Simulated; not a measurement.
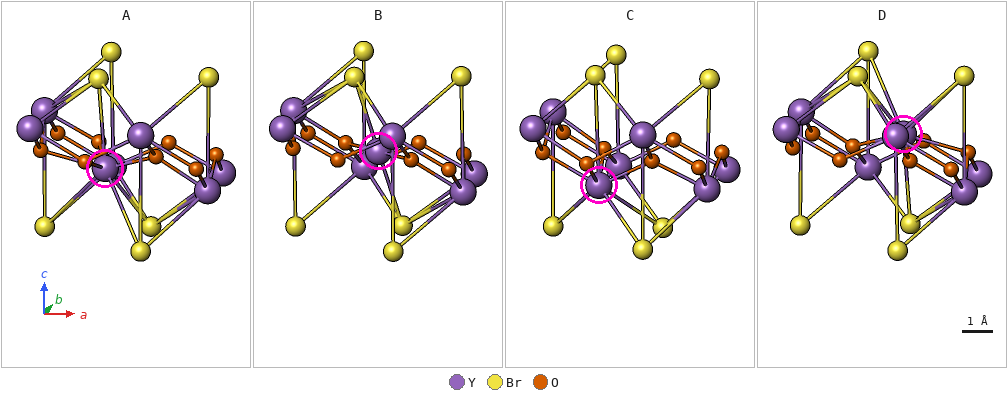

4 geometries from a converged minimum-energy path of a defect cell of composition Y$_{7}$Br$_{8}$O$_{8}$ (cell charge −3) with a Y vacancy (23 atoms in the cell), shuffled. Style: ball-and-stick. Shown: the atoms within 4.7 Å of the middle of the path, slightly off an axis. The moving atom is ringed, with any periodic copies. Bonds to atoms that aren't drawn are left out.

All numbers below come from DFT PBEsol, scalar-relativistic, plane waves, PAW. Run with plane-wave cutoff 420 eV; k-point mesh 4 × 4 × 2; Gaussian smearing 0.05 eV; 3 movable images; climbing image; force threshold 0.05 eV/Å; iteration limit 60.

Which of them lies highest in energy?

B. In order along the path, whose images run from 0 to 4: C (image 0, 0.00 eV), A (image 1, +0.90 eV), B (image 2, +3.70 eV), D (image 3, +0.90 eV). It is a vacancy jump: a nearby atom moves into the empty site and leaves its own site empty. A Y atom travels furthest, 3.35 Å from end to end, along [1 1 1], on a path that bends up to 0.15 Å away from the straight line. At the highest image its nearest neighbour (O) is 1.97 Å away, against 2.10 Å at the start, and the surrounding atoms stand up to 0.52 Å off the mean of their end positions.

Limits of the set-up: the periodic images lie only 7.6 Å apart, so the values are limited by the cell's size; the cell is charged, on a uniform background, and energies carry no finite-size correction.

The PBEsol path search behind this (23 atoms in its input) needed 8.8 min of wall time on 4 threads of AMD EPYC 9R14 (Zen 4), with a peak memory of 3.9 GiB. Launch command: `dft run input.yaml --threads 4 --pin off --max-ram 9216MiB --backend cpu --events-out ev --progress --plain --runs-dir out`. The host was shared with other jobs. The program was a development build.
